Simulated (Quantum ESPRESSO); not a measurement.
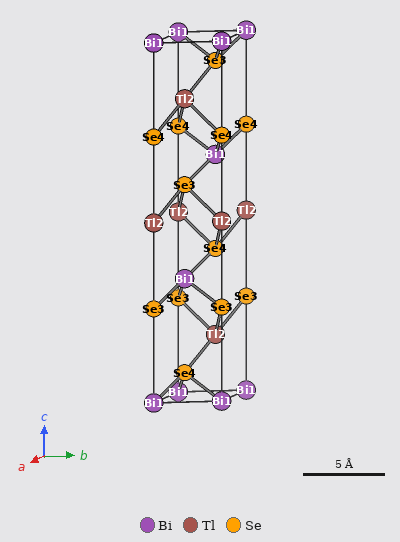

**Figure 1.** The structure as given in the input (ball-and-stick view of the cell 3 times as large as that of the calculation, set on its symmetry axes, seen slightly off an axis; atoms are numbered from 1 in the order of the input).

**Relaxation of cell and atoms of TlBiSe2 (part 1 of 2)**

- system: TlBiSe2 (R-3m, 4 atoms in the cell)
- method: Kohn-Sham DFT of a periodic cell, LDA, PseudoDojo 0.4.1 SR LDA standard (Quantum ESPRESSO 7.5)

The structure derives from a Materials Project entry. The run did not end well.

What the program printed:
```
This program is part of the open-source Quantum ESPRESSO suite
     for quantum simulation of materials; please cite
         "P. Giannozzi et al., J. Phys.:Condens. Matter 21 395502 (2009);
         "P. Giannozzi et al., J. Phys.:Condens. Matter 29 465901 (2017);
         "P. Giannozzi et al., J. Chem. Phys. 152 154105 (2020);
          URL
     in publications or presentations arising from this work. More details at

     Message from routine setup:
     using ibrav=0 with symmetry is DISCOURAGED, use correct ibrav instead

     G-vector sticks info
     --------------------
     sticks:   dense  smooth     PW     G-vecs:    dense   smooth      PW
     Sum        3211    3211    927                87601    87601   13683

     Using Slab Decomposition

     bravais-lattice index     =            0
     lattice parameter (alat)  =      15.0758  a.u.
     unit-cell volume          =     812.9085 (a.u.)^3
     number of atoms/cell      =            4
     number of atomic types    =            3
     number of electrons       =        60.00
     number of Kohn-Sham states=           40
     kinetic-energy cutoff     =      86.0000  Ry
     charge density cutoff     =     344.0000  Ry
     scf convergence threshold =      8.0E-10
     mixing beta               =       0.5000
     number of iterations used =            8  plain     mixing
     energy convergence thresh.=      1.0E-05
     force convergence thresh. =      4.0E-04
     press convergence thresh. =      3.0E-01
     Exchange-correlation= SLA  PW   NOGX NOGC
                           (   1   4   0   0   0   0   0)
     nstep                     =           40

     celldm(1)=  15.075788  celldm(2)=   0.000000  celldm(3)=   0.000000
     celldm(4)=   0.000000  celldm(5)=   0.000000  celldm(6)=   0.000000

     crystal axes: (cart. coord. in units of alat)
               a(1) = (   0.268392   0.154956   0.950765 )
               a(2) = (  -0.268392   0.154956   0.950765 )
               a(3) = (   0.000000  -0.309912   0.950765 )

     reciprocal axes: (cart. coord. in units 2 pi/alat)
               b(1) = (  1.862950  1.075575  0.350595 )
               b(2) = ( -1.862950  1.075575  0.350595 )
               b(3) = (  0.000000 -2.151149  0.350595 )

     PseudoPot. # 1 for Bi read from file:
     Bi.upf
     Pseudo is Norm-conserving + core correction, Zval = 15.0
     Generated using ONCVPSP code by D. R. Hamann
     Using radial grid of 1454 points,  6 beta functions with:
                l(1) =   0
                l(2) =   0
                l(3) =   1
                l(4) =   1
                l(5) =   2
                l(6) =   2

     PseudoPot. # 2 for Tl read from file:
     Tl.upf
     Pseudo is Norm-conserving + core correction, Zval = 13.0
     Generated using ONCVPSP code by D. R. Hamann
     Using radial grid of 1936 points,  6 beta functions with:
                l(1) =   0
                l(2) =   0
                l(3) =   1
                l(4) =   1
                l(5) =   2
                l(6) =   2

     PseudoPot. # 3 for Se read from file:
     Se.upf
     Pseudo is Norm-conserving + core correction, Zval = 16.0
     Generated using ONCVPSP code by D. R. Hamann
     Using radial grid of 1198 points,  6 beta functions with:
                l(1) =   0
                l(2) =   0
                l(3) =   1
                l(4) =   1
                l(5) =   2
                l(6) =   2

     atomic species   valence    mass     pseudopotential
     Bi               15.00   208.98040     Bi( 1.00)
     Tl               13.00   204.38000     Tl( 1.00)
     Se               16.00    78.97100     Se( 1.00)

     12 Sym. Ops., with inversion, found

   Cartesian axes

     site n.     atom                  positions (alat units)
         1        Bi     tau(   1) = (   0.0000000   0.0000000   0.0000000  )
         2        Tl     tau(   2) = (   0.0000000   0.0000000   1.4261479  )
         3        Se     tau(   3) = (   0.0000000   0.0000000   0.7450093  )
         4        Se     tau(   4) = (   0.0000000   0.0000000   2.1072866  )

     number of k points=    19  Fermi-Dirac smearing, width (Ry)=  0.0037
                       cart. coord. in units 2pi/alat
        k(    1) = (   0.0000000   0.0000000   0.0000000), wk =   0.0160000
        k(    2) = (   0.0000000  -0.4302299   0.0701190), wk =   0.0960000
        k(    3) = (   0.0000000  -0.8604597   0.1402379), wk =   0.0960000
        k(    4) = (  -0.3725900  -0.2151149   0.1402379), wk =   0.0960000
        k(    5) = (  -0.3725900  -0.6453448   0.2103569), wk =   0.1920000
        k(    6) = (  -0.3725900   1.0755747  -0.0701190), wk =   0.1920000
        k(    7) = (  -0.3725900   0.6453448   0.0000000), wk =   0.0960000
        k(    8) = (  -0.7451800  -0.4302299   0.2804758), wk =   0.0960000
        k(    9) = (  -0.7451800   1.2906896  -0.0000000), wk =   0.0960000
        k(   10) = (   0.0000000   0.0000000   0.2103569), wk =   0.0320000
        k(   11) = (   0.0000000  -0.4302299   0.2804758), wk =   0.0960000
        k(   12) = (   0.0000000   1.2906896  -0.0000000), wk =   0.0960000
        k(   13) = (   0.0000000   0.8604597   0.0701190), wk =   0.0960000
        k(   14) = (  -0.3725900  -0.2151149   0.3505948), wk =   0.0960000
        k(   15) = (  -0.3725900   1.5058045   0.0701190), wk =   0.1920000
        k(   16) = (  -0.3725900   1.0755747   0.1402379), wk =   0.1920000
        k(   17) = (   1.1177700   0.6453448  -0.2103569), wk =   0.0960000
        k(   18) = (   0.0000000   0.0000000   0.4207137), wk =   0.0320000
        k(   19) = (   0.0000000   1.7209195   0.1402379), wk =   0.0960000

     Dense  grid:    87601 G-vectors     FFT dimensions: (  90,  90,  90)

     Initial potential from superposition of free atoms

     starting charge      59.9956, renormalised to      60.0000
     Starting wfcs are   36 randomized atomic wfcs +    4 random wfcs

     Self-consistent Calculation

     iteration #  1     ecut=    86.00 Ry     beta= 0.50
     Davidson diagonalization with overlap
     ethr =  1.00E-02,  avg # of iterations =  4.9

     Threshold (ethr) on eigenvalues was too large:
     Diagonalizing with lowered threshold

     Davidson diagonalization with overlap
     ethr =  2.68E-04,  avg # of iterations =  4.3

     total energy              =    -769.98103686 Ry
     estimated scf accuracy    <       0.15547634 Ry

     iteration #  2     ecut=    86.00 Ry     beta= 0.50
     Davidson diagonalization with overlap
     ethr =  2.59E-04,  avg # of iterations =  2.7

     total energy              =    -770.01679003 Ry
     estimated scf accuracy    <       0.05399374 Ry

     iteration #  3     ecut=    86.00 Ry     beta= 0.50
     Davidson diagonalization with overlap
     ethr =  9.00E-05,  avg # of iterations =  2.2

     total energy              =    -770.02853618 Ry
     estimated scf accuracy    <       0.00844203 Ry

     iteration #  4     ecut=    86.00 Ry     beta= 0.50
     Davidson diagonalization with overlap
     ethr =  1.41E-05,  avg # of iterations =  5.2

     total energy              =    -770.02984439 Ry
     estimated scf accuracy    <       0.00061944 Ry

     iteration #  5     ecut=    86.00 Ry     beta= 0.50
     Davidson diagonalization with overlap
     ethr =  1.03E-06,  avg # of iterations =  3.6

     total energy              =    -770.02989627 Ry
     estimated scf accuracy    <       0.00002061 Ry

     iteration #  6     ecut=    86.00 Ry     beta= 0.50
     Davidson diagonalization with overlap
     ethr =  3.43E-08,  avg # of iterations =  2.0

     total energy              =    -770.02990022 Ry
     estimated scf accuracy    <       0.00000212 Ry

     iteration #  7     ecut=    86.00 Ry     beta= 0.50
     Davidson diagonalization with overlap
     ethr =  3.53E-09,  avg # of iterations =  2.0

     total energy              =    -770.02990045 Ry
     estimated scf accuracy    <       0.00000016 Ry

     iteration #  8     ecut=    86.00 Ry     beta= 0.50
     Davidson diagonalization with overlap
     ethr =  2.68E-10,  avg # of iterations =  2.1

     total energy              =    -770.02990047 Ry
     estimated scf accuracy    <          5.0E-09 Ry

     iteration #  9     ecut=    86.00 Ry     beta= 0.50
     Davidson diagonalization with overlap
     ethr =  8.38E-12,  avg # of iterations =  3.3

     total energy              =    -770.02990048 Ry
     estimated scf accuracy    <          2.9E-09 Ry

     iteration # 10     ecut=    86.00 Ry     beta= 0.50
     Davidson diagonalization with overlap
     ethr =  4.75E-12,  avg # of iterations =  2.0

     End of self-consistent calculation

          k = 0.0000 0.0000 0.0000 ( 10885 PWs)   bands (ev):

   -39.0932 -39.0932 -39.0932 -39.0932 -39.0917 -39.0917 -39.0908 -39.0908
   -39.0907 -39.0907 -14.6732 -14.6732 -14.6666 -14.6581 -14.6581  -5.7087
    -4.2129  -2.5387  -2.5387  -2.5005  -2.4696  -2.4696  -1.1830   2.5881
     6.2944   6.3355   6.3355   6.9834   6.9834   8.2229   8.3333   9.8491
     9.8491  13.1789  13.7177  13.7177  14.6495  15.0823  15.0823  16.2448

          k = 0.0000-0.4302 0.0701 ( 10926 PWs)   bands (ev):

   -39.0932 -39.0932 -39.0932 -39.0932 -39.0917 -39.0917 -39.0908 -39.0908
   -39.0907 -39.0907 -14.6778 -14.6682 -14.6633 -14.6601 -14.6573  -5.3974
    -4.1329  -2.5365  -2.5114  -2.4801  -2.4731  -2.4567  -1.3925   2.4040
     4.9234   5.7811   6.1629   6.8792   7.0238   7.3715   9.7959  10.3806
    10.5176  12.3254  12.7461  13.1169  13.8821  15.4249  16.1207  16.2523

          k = 0.0000-0.8605 0.1402 ( 10955 PWs)   bands (ev):

   -39.0933 -39.0932 -39.0932 -39.0932 -39.0917 -39.0917 -39.0908 -39.0907
   -39.0907 -39.0907 -14.6869 -14.6658 -14.6652 -14.6540 -14.6510  -4.6199
    -4.0698  -2.5479  -2.4930  -2.4693  -2.4523  -2.4300  -2.0852   2.5618
     3.8802   5.1923   5.8326   6.3041   6.4374   6.6210  10.3442  10.7628
    11.2158  12.1260  12.7087  13.1750  13.4524  14.8750  17.2720  17.8153

          k =-0.3726-0.2151 0.1402 ( 10925 PWs)   bands (ev):

   -39.0932 -39.0932 -39.0932 -39.0932 -39.0917 -39.0917 -39.0908 -39.0908
   -39.0907 -39.0907 -14.6778 -14.6682 -14.6633 -14.6601 -14.6573  -5.3900
    -4.1534  -2.5346  -2.5115  -2.4800  -2.4730  -2.4470  -1.3785   2.3355
     5.1818   5.7627   6.2671   6.6662   6.8999   7.1573  10.0683  10.6324
    10.9510  12.0658  12.1326  12.8361  14.3078  14.9747  15.8016  15.9270

          k =-0.3726-0.6453 0.2104 ( 10969 PWs)   bands (ev):

   -39.0933 -39.0932 -39.0932 -39.0932 -39.0917 -39.0917 -39.0908 -39.0908
   -39.0907 -39.0907 -14.6810 -14.6687 -14.6618 -14.6600 -14.6522  -4.8343
    -4.0433  -2.5535  -2.5127  -2.4833  -2.4484  -2.4284  -1.8743   2.5033
     4.3121   4.5777   5.4348   6.6532   7.2732   7.3388   9.8573  10.1985
    10.7970  12.3874  12.4470  13.2858  14.4002  14.9152  16.8875  17.0359

          k =-0.3726 1.0756-0.0701 ( 10959 PWs)   bands (ev):

   -39.0933 -39.0932 -39.0932 -39.0932 -39.0916 -39.0916 -39.0908 -39.0907
   -39.0907 -39.0907 -14.6827 -14.6700 -14.6625 -14.6537 -14.6529  -4.1897
    -4.0945  -2.6538  -2.5165  -2.4609  -2.4573  -2.4024  -2.3293   2.6597
     4.1676   4.3713   4.7373   5.9275   7.1918   7.4312   9.7854  10.2285
    11.3475  12.3051  12.4929  13.4786  14.4071  16.1883  16.5978  16.8036

          k =-0.3726 0.6453 0.0000 ( 10968 PWs)   bands (ev):

   -39.0933 -39.0932 -39.0932 -39.0932 -39.0917 -39.0917 -39.0908 -39.0908
   -39.0907 -39.0907 -14.6810 -14.6687 -14.6618 -14.6600 -14.6522  -4.8387
    -4.0456  -2.5390  -2.5200  -2.4832  -2.4458  -2.4001  -1.8988   2.5564
     4.1314   4.4474   5.3476   6.9708   7.4996   7.7597   9.4878   9.8605
    10.3558  12.5555  12.7816  13.3903  14.6241  14.8756  16.5980  16.7124

          k =-0.7452-0.4302 0.2805 ( 10959 PWs)   bands (ev):

   -39.0933 -39.0932 -39.0932 -39.0932 -39.0917 -39.0917 -39.0908 -39.0907
   -39.0907 -39.0907 -14.6869 -14.6658 -14.6652 -14.6540 -14.6510  -4.5943
    -4.1047  -2.5676  -2.4924  -2.4659  -2.4523  -2.4448  -2.0365   2.6289
     3.6962   5.0645   5.2288   6.8025   6.9445   7.6711   9.0336   9.9877
    10.4258  12.4523  13.2929  13.4749  13.6926  15.8581  17.2507  17.9445

          k =-0.7452 1.2907-0.0000 ( 10990 PWs)   bands (ev):

   -39.0933 -39.0932 -39.0932 -39.0932 -39.0916 -39.0916 -39.0908 -39.0907
   -39.0907 -39.0907 -14.6827 -14.6700 -14.6625 -14.6537 -14.6529  -4.1445
    -4.1401  -2.6333  -2.4856  -2.4740  -2.4564  -2.4444  -2.3289   2.6653
     3.6167   4.9498   5.1739   5.9997   6.5348   7.4200   9.3411  10.9804
    11.4146  11.9176  12.4854  13.7159  14.0136  16.0803  16.8946  17.8044

          k = 0.0000 0.0000 0.2104 ( 10920 PWs)   bands (ev):

   -39.0932 -39.0932 -39.0932 -39.0932 -39.0917 -39.0917 -39.0908 -39.0908
   -39.0907 -39.0907 -14.6732 -14.6732 -14.6666 -14.6581 -14.6581  -5.6898
    -4.2661  -2.5387  -2.5387  -2.5005  -2.4696  -2.4696  -1.0933   2.4752
     6.3487   6.3487   6.4027   6.9515   6.9515   7.8317   8.8341   9.9352
     9.9352  12.5297  13.4388  13.4388  14.8590  15.2466  15.2466  15.9195

          k = 0.0000-0.4302 0.2805 ( 10926 PWs)   bands (ev):

   -39.0932 -39.0932 -39.0932 -39.0932 -39.0917 -39.0917 -39.0908 -39.0908
   -39.0907 -39.0907 -14.6778 -14.6682 -14.6633 -14.6601 -14.6573  -5.3769
    -4.1699  -2.5565  -2.5114  -2.4858  -2.4796  -2.4731  -1.3013   2.4448
     4.8063   5.7301   5.8544   6.9892   7.4232   7.7064   9.2909  10.1024
    10.3197  12.4219  13.2563  13.3956  13.4951  15.7305  16.2032  16.7652

          k = 0.0000 1.2907-0.0000 ( 10958 PWs)   bands (ev):

   -39.0933 -39.0932 -39.0932 -39.0932 -39.0917 -39.0917 -39.0908 -39.0907
   -39.0907 -39.0907 -14.6869 -14.6658 -14.6652 -14.6540 -14.6510  -4.6285
    -4.0335  -2.5979  -2.5056  -2.4928  -2.4584  -2.4523  -2.0103   2.5482
     4.2457   5.1381   5.4224   5.8091   6.7501   7.0163   9.7855  10.8008
    11.5244  12.0621  12.7572  13.1965  13.4569  15.7730  16.8435  17.6291

          k = 0.0000 0.8605 0.0701 ( 10954 PWs)   bands (ev):

   -39.0933 -39.0932 -39.0932 -39.0932 -39.0917 -39.0917 -39.0908 -39.0907
   -39.0907 -39.0907 -14.6869 -14.6658 -14.6652 -14.6540 -14.6510  -4.5980
    -4.1134  -2.5458  -2.4928  -2.4596  -2.4523  -2.3749  -2.1178   2.6251
     3.5813   5.1398   5.6473   6.4630   6.7401   7.3154   9.3711  10.5105
    10.9030  12.2480  12.9707  13.2924  13.6934  15.0485  17.0079  18.1355

          k =-0.3726-0.2151 0.3506 ( 10931 PWs)   bands (ev):

   -39.0932 -39.0932 -39.0932 -39.0932 -39.0917 -39.0917 -39.0908 -39.0908
   -39.0907 -39.0907 -14.6778 -14.6682 -14.6633 -14.6601 -14.6573  -5.3641
    -4.2034  -2.5487  -2.5114  -2.4802  -2.4748  -2.4729  -1.2779   2.3280
     5.3236   5.7040   5.7063   6.9473   7.0186   7.3983   9.8162  10.4763
    10.7341  12.0043  12.4946  12.9508  14.0422  15.0985  15.7792  16.6138

          k =-0.3726 1.5058 0.0701 ( 10955 PWs)   bands (ev):

   -39.0933 -39.0932 -39.0932 -39.0932 -39.0917 -39.0917 -39.0908 -39.0908
   -39.0907 -39.0907 -14.6810 -14.6687 -14.6618 -14.6600 -14.6522  -4.8271
    -4.0394  -2.5797  -2.5014  -2.4869  -2.4713  -2.4429  -1.8407   2.4301
     4.6031   4.9356   5.6343   6.1389   6.5449   7.0601  10.5439  10.7015
    11.6260  11.7593  12.1215  12.9659  14.0276  14.7928  17.6192  17.9577

          k =-0.3726 1.0756 0.1402 ( 10950 PWs)   bands (ev):

   -39.0933 -39.0932 -39.0932 -39.0932 -39.0916 -39.0916 -39.0908 -39.0907
   -39.0907 -39.0907 -14.6827 -14.6700 -14.6625 -14.6537 -14.6529  -4.1716
    -4.1129  -2.6416  -2.5062  -2.4624  -2.4522  -2.4297  -2.3296   2.6563
     3.8023   4.7114   4.9071   6.5033   6.5254   7.1639   9.8487  10.6180
    11.1182  11.9495  12.8035  13.5508  14.1886  16.2915  16.6756  17.0890

          k = 1.1178 0.6453-0.2104 ( 10961 PWs)   bands (ev):

   -39.0933 -39.0932 -39.0932 -39.0932 -39.0917 -39.0917 -39.0908 -39.0907
   -39.0907 -39.0907 -14.6869 -14.6658 -14.6652 -14.6540 -14.6510  -4.6141
    -4.0541  -2.6134  -2.5005  -2.4924  -2.4595  -2.4523  -1.9875   2.5829
     4.1034   5.0637   5.0943   6.2144   6.9514   7.6916   8.9983  10.3823
    10.7741  12.4897  12.8129  13.6053  13.7023  16.2532  17.3670  17.6567

          k = 0.0000 0.0000 0.4207 ( 10941 PWs)   bands (ev):

   -39.0932 -39.0932 -39.0932 -39.0932 -39.0917 -39.0917 -39.0908 -39.0908
   -39.0907 -39.0907 -14.6732 -14.6732 -14.6666 -14.6581 -14.6581  -5.6568
    -4.3513  -2.5387  -2.5387  -2.5005  -2.4696  -2.4696  -0.9439   2.2911
     6.3726   6.3726   6.5980   6.8983   6.8983   7.5428   9.3547  10.0868
    10.0868  11.7292  13.0538  13.0538  14.9613  15.3147  15.5350  15.5350

          k = 0.0000 1.7209 0.1402 ( 10932 PWs)   bands (ev):
```

Time and hardware: the LDA cell relaxation behind this (4 atoms in its input) was stopped at its time limit after 40 min of wall time on one thread of Arm Neoverse V2. The command was `OMP_NUM_THREADS=1 pw.x -in pw.in > pw.out`. The host was shared, so the time is rough.
